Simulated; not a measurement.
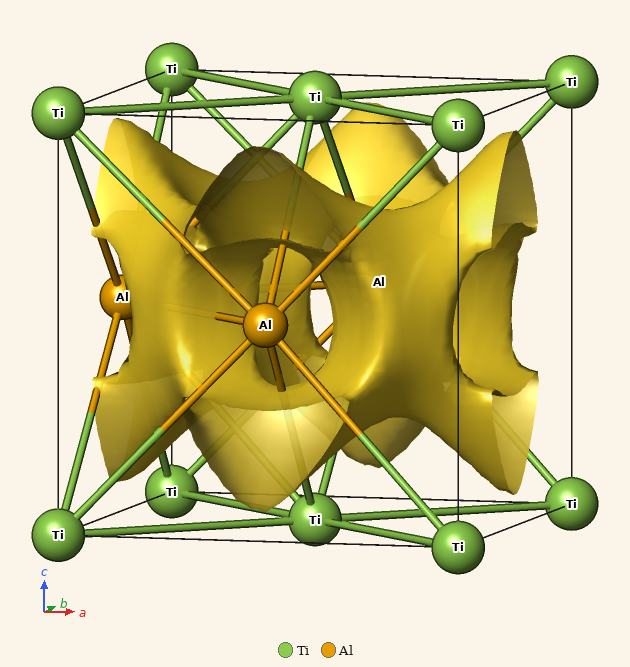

TiAl. Isosurface of the ELF at 0.6 (yellow), seen slightly off an axis. Core shells and regions of very low density are left out. Sticks mark near contacts.

Space group Cm; changed on purpose from its base cell (all Al atoms moved +0.087 Å, as atom 2 along Cartesian [1 1 1]); not relaxed (largest force 0.4 eV/Å); computed without spin polarisation.

Method: DFT PBE, scalar-relativistic, plane waves, PAW.

Core electrons are frozen (PAW), and the valence fields are smoothed inside the atomic spheres.

Question: Identify the bonds, lone pairs and shells in this picture.

Answer: The ELF exceeds this value in sheets that run through the cell in two directions, counted in one cell of 4 atoms. Any copies at cell faces, edges or corners count once.

Values along some short contacts:
Ti–Al (2.77 Å): the ELF is about 0.35 at the midpoint. Ti–Ti (2.82 Å): the ELF is about 0.30 at the midpoint.

Question: Does the calculation give a band gap?

Answer: It is metallic or semimetallic at this level of theory: no gap opens.

Run time: the PBE single point behind this (2 atoms in its input) took 45 s on one thread of Intel Xeon 6975P-C (Granite Rapids), with a peak memory of 1.2 GiB. Launch command: `dft run input.yaml --threads 1 --pin off --max-ram 2560MiB --backend cpu --events-out ev --progress --plain --runs-dir out`. The host was shared, and the program was a development build.
